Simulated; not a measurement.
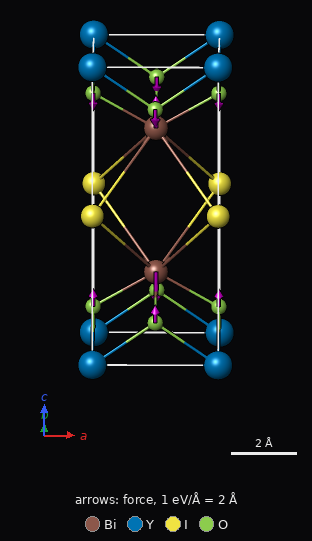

Starting geometry of solid YBi₂IO₄ (set up in P4/mmm) with the computed forces as purple arrows. The picture is a ball-and-stick view of the cell of the calculation, seen from a free direction.

The start goes back to a measured structure.

Level of theory: DFT, PAW plane waves, r2SCAN. Set-up: plane-wave cutoff 500 eV; k-point mesh 7 × 7 × 3; occupations cold; smearing width 0.0236 eV; no spin polarisation; cell and atoms relaxed; force threshold 0.03 eV/Å; at most 60 steps.

Question: What follows when this structure is relaxed?

Answer: It isn't relaxed: the largest force vector, on Bi atoms, is 0.54 eV/Å. The final displacements follow the starting forces only in part (cosine between the two patterns 0.76). The largest moves relative to the cell, 0.039 Å, are those of Bi atoms. By element the largest moves are Bi 0.039 Å, O 0.001 Å. I and Y stay in place. The volume changes by +1.1 %, with a = b 3.908 → 3.911 Å (+0.1 %), c 9.578 → 9.676 Å (+1.0 %). Some distances before and after: Bi–I 3.603 → 3.645 Å, Bi–O 2.251 → 2.239 Å, O–Y 2.381 → 2.389 Å. The space group stays P4/mmm (No. 123). Over 3 accepted moves (5 points after the start) the energy falls by 2.6 meV per atom. Largest force component: 0.54 eV/Å at the start, 0.0032 eV/Å at the end. The pressure goes from −0.05 to 0.01 GPa. The line search rejected the trial step at point 3 of the run, counted from 0. The SCF was repeated once at an unchanged geometry on a basis and grid sized afresh for the cell, which shifted the energy by 0.1 meV per atom at most.

Cost: the run behind this (8 atoms in its input) took 1.7 min of wall time on 2 threads (processor not recorded). Launch command: `dft run input.yaml --threads 2 --pin off --max-ram 3584MiB --backend cpu --events-out ev --progress --plain --runs-dir out`. The program was a development build.
